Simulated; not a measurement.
System: BaO, space group Fm-3m (No. 225).

Input file:
```
crystal:
  lattice:
    - [0.0, 2.75, 2.75]
    - [2.75, 0.0, 2.75]
    - [2.75, 2.75, 0.0]
  atoms:
    - { symbol: Ba, position: [0.0, 0.0, 0.0] }
    - { symbol: O, position: [0.5, 0.5, 0.5] }
hamiltonian:
  xc: pbesol
  pseudopotentials: { kind: paw }
kpoints:
  mp_grid: { grid: [6, 6, 6] }
scf:
  occupations: { method: fixed }
output:
  forces: true
  stress: true
elastic:
  mode: relaxed_ion
  stencil: two_point
```

Launched with:
```bash
dft run input.yaml --threads 2 --pin off --max-ram 5632MiB --backend cpu --events-out ev --progress --plain --runs-dir out
```

Computed with an electronic-structure code: plane-wave DFT, no spin polarisation; elastic constants in Voigt order on the axes of the given cell. Level: PBEsol.

- k mesh: 6×6×6
- occupations: fixed
- potentials: built-in PAW
- wave cutoff: 420 eV
- density cutoff: 1680 eV
- program settings: xc grid level 2, xc grid task forces

What does the calculation give for the sound velocities against the direction of travel in the xz plane, from the elastic constants and the density?

Along x the longitudinal wave runs at 4.63 km/s and the transverse ones at 2.38 and 2.38 km/s, the same along y and z; along x + y they run at 4.51, 2.60 and 2.38 km/s (density 6.12 g/cm³). Over all directions E runs from 90 to 105 GPa, a ratio of 1.16. E is 105 GPa along x, y and z alike, and 90 GPa along the body diagonal x + y + z. The Hill averages are K = 76 GPa and G = 37 GPa; K/G = 2.04.

Stiffness matrix C (GPa), Voigt order:
```
       xx     yy     zz    yz    xz    xy
xx  131.0   48.3   48.3   0.0   0.0   0.0
yy   48.3  131.0   48.3   0.0   0.0   0.0
zz   48.3   48.3  131.0   0.0   0.0   0.0
yz    0.0    0.0    0.0  34.7   0.0   0.0
xz    0.0    0.0    0.0   0.0  34.7   0.0
xy    0.0    0.0    0.0   0.0   0.0  34.7
```

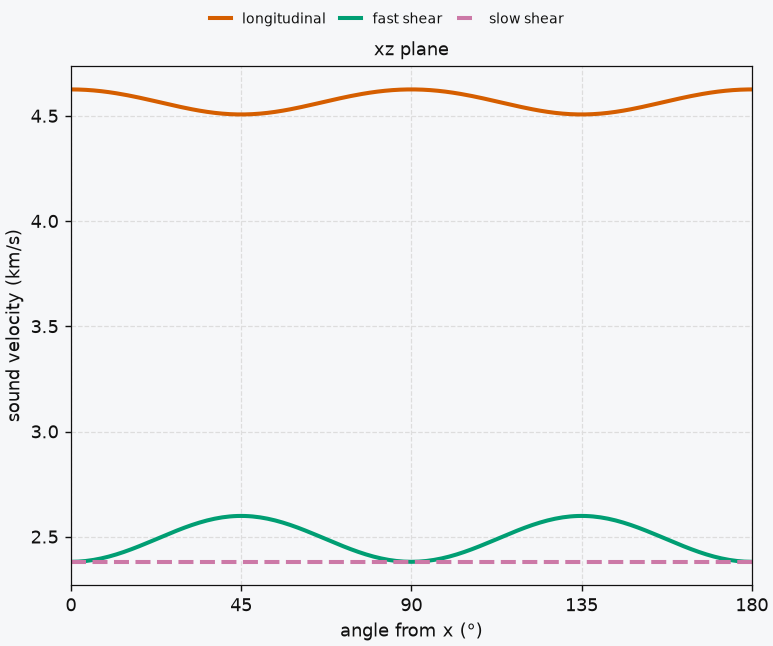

Timing: the PBEsol elastic-constant run behind this (2 atoms in its input) took 3.7 s (wall time) on 2 threads of Arm Neoverse V1, with a peak memory of 0.32 GiB. The host was shared with other jobs. The program was a development build.
